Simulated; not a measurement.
Al₆P₆H (cell charge +1, with a compensating background) (cell with a defect)

Input

```
crystal:
  lattice:
    - [-5.5065207324, -2.7532603662, 2.7532603662]
    - [-2.7532603662, 2.7532603662, 5.5065207324]
    - [-5.5065207324, 2.7532603662, -2.7532603662]
  atoms:
    - { symbol: Al, position: [0.1666666667, 0.6666666667, 0.5] }
    - { symbol: Al, position: [0.6666666667, 0.6666666667, 0.0] }
    - { symbol: Al, position: [0.5, 0.0, 0.5] }
    - { symbol: Al, position: [0.0, 0.0, 0.0] }
    - { symbol: Al, position: [0.3333333333, 0.3333333333, 0.0] }
    - { symbol: Al, position: [0.8333333333, 0.3333333333, 0.5] }
    - { symbol: P, position: [0.125, 1.0, 0.625] }
    - { symbol: P, position: [0.625, 1.0, 0.125] }
    - { symbol: P, position: [0.4583333333, 0.3333333333, 0.625] }
    - { symbol: P, position: [0.9583333333, 0.3333333333, 0.125] }
    - { symbol: P, position: [0.2916666667, 0.6666666667, 0.125] }
    - { symbol: P, position: [0.7916666667, 0.6666666667, 0.625] }
    - { symbol: H, position: [0.8865981363, 0.3518243522, -0.1597119098] }
total_charge: 1
basis:
  ecutwfc: 420
kpoints:
  mp_grid: { grid: [4, 4, 4] }
hamiltonian:
  xc: pbe
  pseudopotentials: { kind: paw, paw: { folder: soft_1 } }
scf:
  occupations: { method: gaussian, width: 0.05 }
output:
  forces: true
  stress: true
  eigenvalues: true
  write_density: true
  write_potential: true
  elf: true
  volumetric_format: npy
```

Run with:

```sh
dft run input.yaml --threads 4 --pin off --max-ram 8192MiB --backend cpu --events-out ev --progress --plain --runs-dir out
```

Not relaxed (largest force 0.8 eV/Å); PAW files of the earlier set (soft_1).

Computed with an electronic-structure code, DFT PBE, scalar-relativistic, plane waves, PAW.

Core electrons are frozen (PAW), and the valence fields are smoothed inside the atomic spheres.

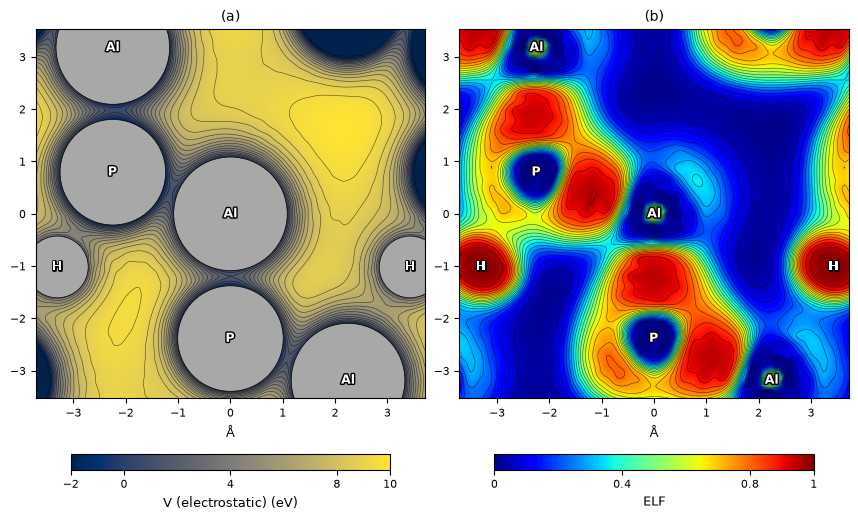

Figure 1. (a) electrostatic potential energy of an electron; (b) electron localisation function on the (010) plane of the calculation cell. Grey discs cover the atomic cores in the potential map.

Describe what can be read from this map.

Answer. Atoms in the plane: Al, P and H.
Al–P (2.38 Å): the ELF peaks at about 0.95 between the atoms (localised, covalent bonding).
Outside the cores the potential energy rises away from the atoms and is highest about 2.3 Å from the nearest atoms; its zero is arbitrary.

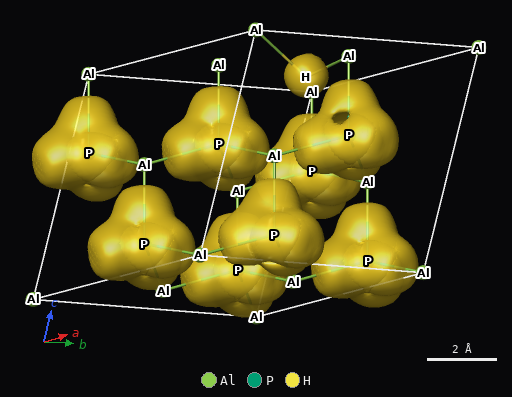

Figure 2. Isosurface of the ELF at 0.7 (yellow), seen at an oblique angle. Only the valence region is drawn (cores and ρ < 0.01 e/Å³ removed). Sticks mark near contacts.

Where are the electrons localised?

Answer. The surface consists of one region around a hydrogen nucleus and six regions on P in which the atom's valence shell and bonds are merged, counted in one cell of 13 atoms. Any copies at cell faces, edges or corners count once. Along the contacts the grid gives the following. Al–H (2.10 Å): the ELF climbs to about 1 towards the hydrogen.

Does the calculation make it a metal, or give it a gap?

Answer. It is gapped, with a Kohn–Sham gap of 0.36 eV on the k-point mesh, an upper bound to the gap of this method.

Timing: the PBE single point behind this (13 atoms in its input) took 17 s of wall time on 4 threads of Arm Neoverse N1, with a peak memory of 0.66 GiB. The host was shared with other jobs. The program was a development build.
